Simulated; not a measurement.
The coordinates of a crystal:

```cif
data_structure
_symmetry_space_group_name_H-M 'P 1'
_symmetry_Int_Tables_number 1
_cell_length_a 4.0630
_cell_length_b 4.0630
_cell_length_c 6.1705
_cell_angle_alpha 90.000
_cell_angle_beta 90.000
_cell_angle_gamma 120.000
_cell_volume 88.21
loop_
_atom_site_label
_atom_site_type_symbol
_atom_site_fract_x
_atom_site_fract_y
_atom_site_fract_z
_atom_site_occupancy
Ti1 Ti 0.00000 0.00000 0.00000 1
Ti2 Ti 0.00000 0.00000 0.50000 1
Sb1 Sb 0.33333 0.66667 0.25000 1
Sb2 Sb 0.66667 0.33333 0.75000 1
```

Before looking at a picture, describe the arrangement of atoms.

It has the composition TiSb. The atoms follow space group P6_3/mmc (No. 194); the Bravais lattice is primitive hexagonal. Its structure type: nickel arsenide (NiAs) type. One cell contains 2 Ti, 2 Sb, 4 atoms in all. Ti bonds to six Sb in an octahedral arrangement at 2.81 Å. Each Sb atom is coordinated by six Ti in a distorted trigonal prismatic arrangement at 2.81 Å. Not all metal-metal contacts are counted. The bonds build a three-dimensional framework.

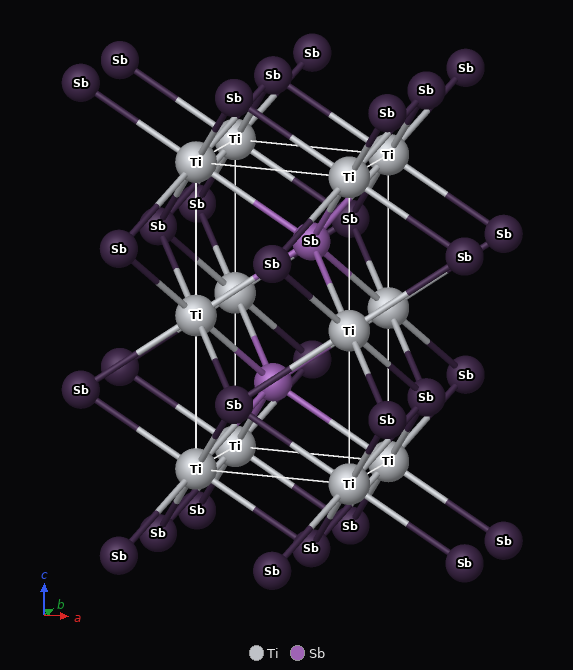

A ball-and-stick rendering, viewed slightly off an axis. Lines trace the edges of the conventional unit cell. Atoms outside the box are added where they are bonded to one inside, in fainter colours. Colours: titanium light grey, antimony purple.

The initial geometry was a structure listed in the Materials Project. Earlier steps of the study may have refined or changed the cell and positions. The program was used for an electronic-structure calculation on it.

Cost: the PBE+D3(BJ) single point behind this (4 atoms in its input) needed 2.7 s of wall time on one thread of Intel Xeon Platinum 8375C (Ice Lake), with a peak memory of 0.42 GiB. Launch command: `dft run input.yaml --threads 1 --pin off --max-ram 2048MiB --backend cpu --events-out ev --progress --plain --runs-dir out`. The host was shared, and the program was a development build.
